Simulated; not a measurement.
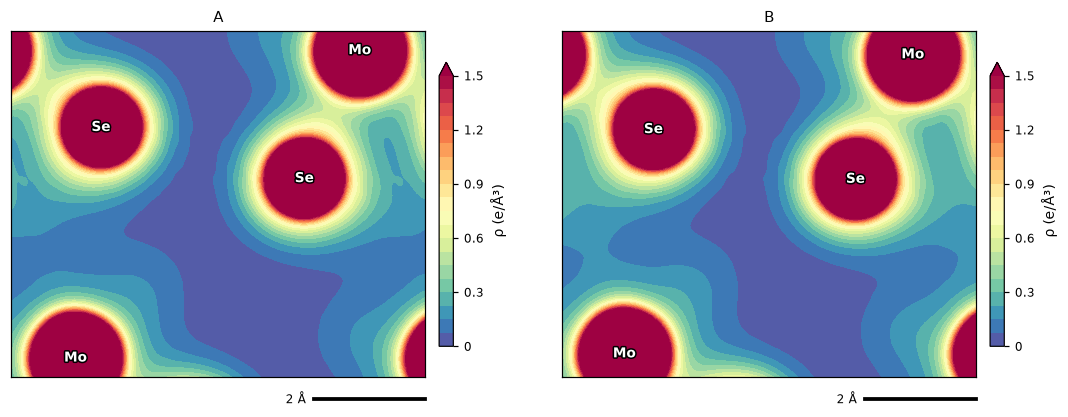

MoSe₂. The valence pseudo-density of two cells that differ in size and shape, on the (101̄) plane of each (indices in the axes of the calculation cell), at one length scale and on one colour scale; one has 19.4 and the other 20.6 Å³ an atom.

Level of theory: DFT, LDA, PAW with the program's default frozen-core files, scalar-relativistic.

The density is the valence pseudo-density of a PAW calculation; it isn't the true density close to the nuclei.

The larger cell:

```yaml
crystal:
  lattice:
    - [3.32492, 0.00000, 0.00000]
    - [-1.66246, 0.95982, 6.46400]
    - [1.66246, -2.87947, 0.00000]
  atoms:
    - { symbol: Mo, position: [0.66670, 0.00010, 0.66670] }
    - { symbol: Se, position: [0.25037, 0.75110, 0.25037] }
    - { symbol: Se, position: [0.41670, 0.25010, 0.41670] }
```

The smaller cell: a = 3.226 Å, b = 6.727 Å, c = 3.226 Å, α = 103.87°, β = 60.00°, γ = 103.87°.

**Which is the denser cell? Describe the effect of the change.**

Panel B is the smaller cell, by 6 % in volume. From the larger cell to the smaller, the shortest Mo–Se contact goes from 2.51 to 2.46 Å, and the density at its midpoint from 0.55 to 0.59 e/Å³; the pressure goes from −2.2 to 6 GPa.

Cost: of two timed runs behind this (inputs of 3 atoms), the shorter took 23 s of wall time and the longer 25 s, on one thread of Intel Xeon 6975P-C (Granite Rapids). Launch command: `dft run input.yaml --threads 1 --pin off --max-ram 6144MiB --backend cpu --events-out ev --progress --plain --runs-dir out`. The hosts were shared with other jobs. The program was a development build.
